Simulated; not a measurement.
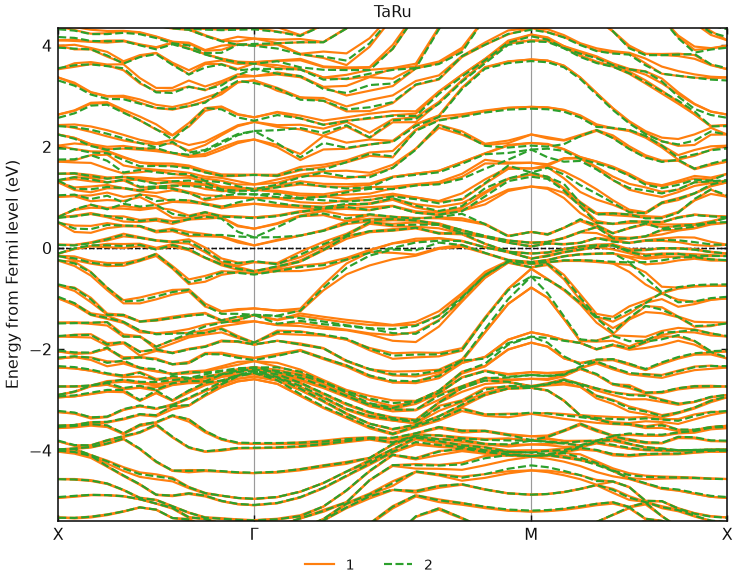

Band structures of a (100) slab cut from TaRu (Pm-3m), ended by Ru above and Ta below, 8 atoms in the cell, by two methods on the same cell. Each is counted from its own Fermi level.

Which curve is which? The methods: PBE, PBE+SOC.

Answer. 1 is PBE+SOC; 2 is PBE. PBE+SOC gives a metal and PBE gives a metal. Spin-orbit coupling splits levels that are degenerate without it.

Settings. PBE+SOC: DFT PBE, spin-orbit coupling, plane waves, PAW, 11×11×1 k mesh, 420 eV cutoff, Gaussian smearing of 0.1 eV. PBE: DFT PBE, scalar-relativistic, plane waves, PAW, no spin polarisation, 11×11×1 k mesh, 420 eV cutoff, Gaussian smearing of 0.1 eV.

Cost: of two timed runs behind this (inputs of 8 atoms), the shorter needed 84 s of wall time and the longer 12 min, on 2 threads of Arm Neoverse V2. The hosts were shared with other jobs. The program was a development build.
